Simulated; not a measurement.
Consider Y.

```cif
data_structure
_symmetry_space_group_name_H-M 'P 1'
_symmetry_Int_Tables_number 1
_cell_length_a 3.6156
_cell_length_b 3.6156
_cell_length_c 25.8683
_cell_angle_alpha 90.000
_cell_angle_beta 90.000
_cell_angle_gamma 120.000
_cell_volume 292.86
loop_
_atom_site_label
_atom_site_type_symbol
_atom_site_fract_x
_atom_site_fract_y
_atom_site_fract_z
_atom_site_occupancy
Y1 Y 0.00000 0.00000 0.00000 1
Y2 Y 0.33333 0.66667 0.88848 1
Y3 Y 0.00000 0.00000 0.77819 1
Y4 Y 0.66667 0.33333 0.33333 1
Y5 Y 0.00000 0.00000 0.22181 1
Y6 Y 0.66667 0.33333 0.11152 1
Y7 Y 0.33333 0.66667 0.66667 1
Y8 Y 0.66667 0.33333 0.55514 1
Y9 Y 0.33333 0.66667 0.44486 1
```

Space group R-3m; a structure from a database of computed crystals, not necessarily the ambient phase; computed without spin polarisation.

Method: DFT PBE, scalar-relativistic, plane waves, PAW.

Question: What can the converged valence pseudo-density and electron localisation function tell about the bonding?

Answer: Y–Y (3.62 Å): ρ at the midpoint is about 0.1 e/Å³; the ELF is about 0.25 at the midpoint (no localised pair shows between them).

Question: Does the calculation give a band gap?

Answer: It has no gap at the Fermi level at this level of theory.

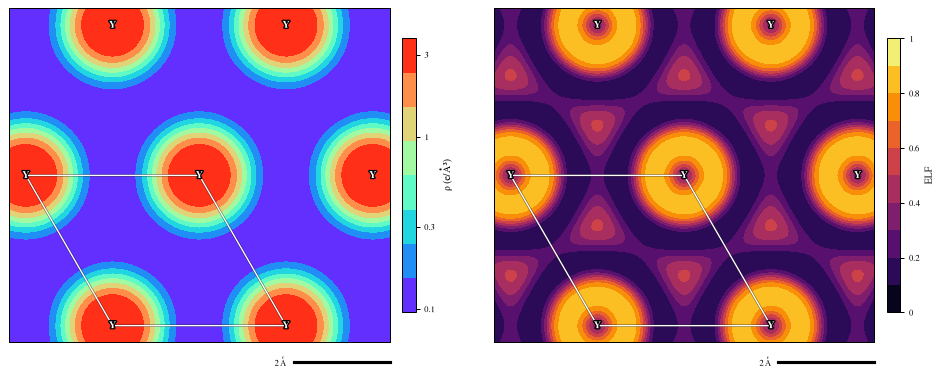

Computed valence pseudo-density and electron localisation function on the (001) plane of the conventional cell, in this order. 

In a PAW calculation such maps are meaningful between the atoms, not at the nuclei.

Timing: the PBE single point behind this (9 atoms in its input) took 71 s of wall time on one thread of Arm Neoverse N1. The command was `dft run input.yaml --threads 1 --pin off --max-ram 1331MiB --backend cpu --events-out ev --progress --plain --runs-dir out`. The host was shared, and the program was a development build.
